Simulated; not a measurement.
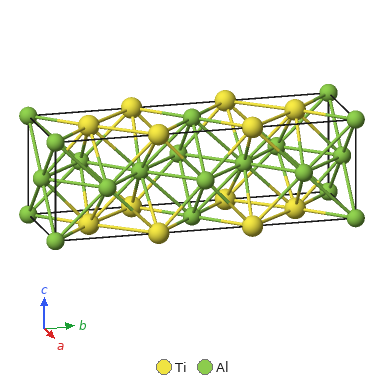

System: TiAl₂, space group Cmmm (No. 65). The picture shows the conventional cell.

Input of the run:
```
crystal:
  lattice:
    - [1.9536125398, -6.0312110519, 0.0]
    - [1.9536125398, 6.0312110519, 0.0]
    - [0.0, 0.0, 3.9678238906]
  atoms:
    - { symbol: Ti, position: [0.6562904827, 0.3437095173, 0.0] }
    - { symbol: Ti, position: [0.3437095173, 0.6562904827, 0.0] }
    - { symbol: Al, position: [0.0, 0.0, 0.0] }
    - { symbol: Al, position: [0.8271358965, 0.1728641035, 0.5] }
    - { symbol: Al, position: [0.1728641035, 0.8271358965, 0.5] }
    - { symbol: Al, position: [0.5, 0.5, 0.5] }
basis:
  ecutwfc: 420
kpoints:
  mp_grid: { grid: [10, 10, 10] }
hamiltonian:
  xc: pbesol
scf:
  occupations: { method: fermi_dirac, width: 0.15 }
output:
  eigenvalues: true
phonons:
  method: dfpt
  eigenvectors: true
```

Command:
```bash
dft run input.yaml --threads 2 --pin off --max-ram 6144MiB --backend cpu --events-out ev --progress --plain --runs-dir out
```

Method: harmonic phonon frequencies at the zone centre with atoms at rest in the given cell, without the long-range term of polar modes, the three translations left out, imaginary frequencies are negative; plane waves with PAW datasets, Γ-centred k mesh. Level: PBEsol, no spin polarisation.

- wave cutoff: 420 eV
- k mesh: 10×10×10
- occupations: Fermi–Dirac
- smearing width: 0.15 eV
- pressure: 0 GPa
- phonon method: linear response

What does the calculation give for the zone-centre optical phonon frequencies (the three acoustic modes are left out)?

No frequency is imaginary, so the structure is stable to these displacements (zone-boundary modes weren't tested here). The highest mode lies at 356.2 cm⁻¹.

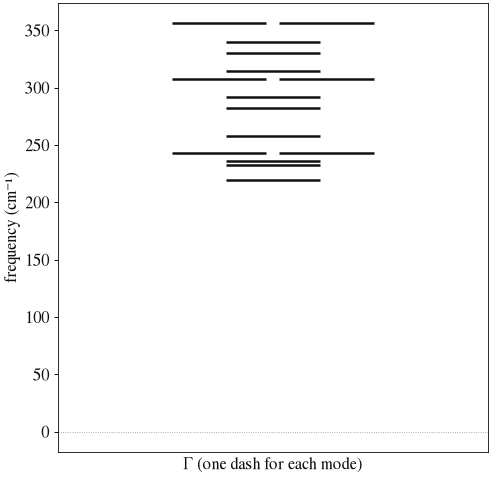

Caveats: metal sensitive to the k mesh.

Cost: a run of the PBEsol phonon calculation behind this took 5.6 min (wall time) on 2 threads of Intel Xeon Platinum 8259CL (Skylake/Cascade Lake), with a peak memory of 1.9 GiB. The host was shared with other jobs. The program was a development build.
